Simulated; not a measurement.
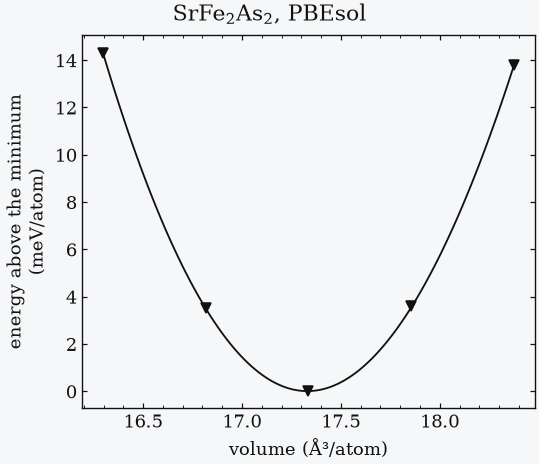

The figure shows the energy above the minimum against volume for SrFe₂As₂, space group I4/mmm (No. 139).

Starting cell:
```
CELL_PARAMETERS angstrom
0.00000 2.77202 5.64008
2.77205 0.00000 5.64008
2.77205 2.77202 0.00000
ATOMIC_POSITIONS crystal
Sr 0.00000 0.00000 0.00000
Fe 0.75000 0.75000 0.75000
Fe 0.25000 0.25000 0.25000
As 0.35399 0.35399 0.64601
As 0.64601 0.64601 0.35399
```

Computed with an electronic-structure code: third-order Birch-Murnaghan fit to density functional energies at scaled volumes of the given relaxed cell, shape and atoms relaxed at each volume (as far as symmetry leaves them free); energies count from the fitted minimum; plane waves with PAW datasets, Γ-centred k mesh. Level: PBEsol, no spin polarisation.

```csv
setting,value
wave cutoff,420 eV
k mesh,10×10×10
occupations,Gaussian
smearing width,0.1 eV
```

From this curve and the settings, what does the calculation give for the pressure at the same points?

The pressure falls from 4.64 GPa at volume 16.296 Å³/atom to −4.06 GPa at 18.376 Å³/atom, and changes sign near 17.33 Å³/atom.

```csv
volume (Å³/atom),pressure (GPa)
16.296,4.64
16.816,2.22
17.336,-0.01
17.856,-2.16
18.376,-4.06
```

Keep in mind: no spin polarisation, a magnetic state may lie lower; pressure derivative unusual; structure snapped to symmetry.

Wall-clock times with 5 atoms in the input, where recorded: PBEsol fixed-volume relaxation (4 runs), 1.9 to 3 min each; PBEsol cell relaxation, 3.1 min. They ran on one thread of Arm Neoverse V2. Launch command: `dft run input.yaml --threads 1 --pin off --max-ram 2560MiB --backend cpu --events-out ev --progress --plain --runs-dir out`. Each time covers all that its run computed. The hosts were shared with other jobs. The program was a development build.
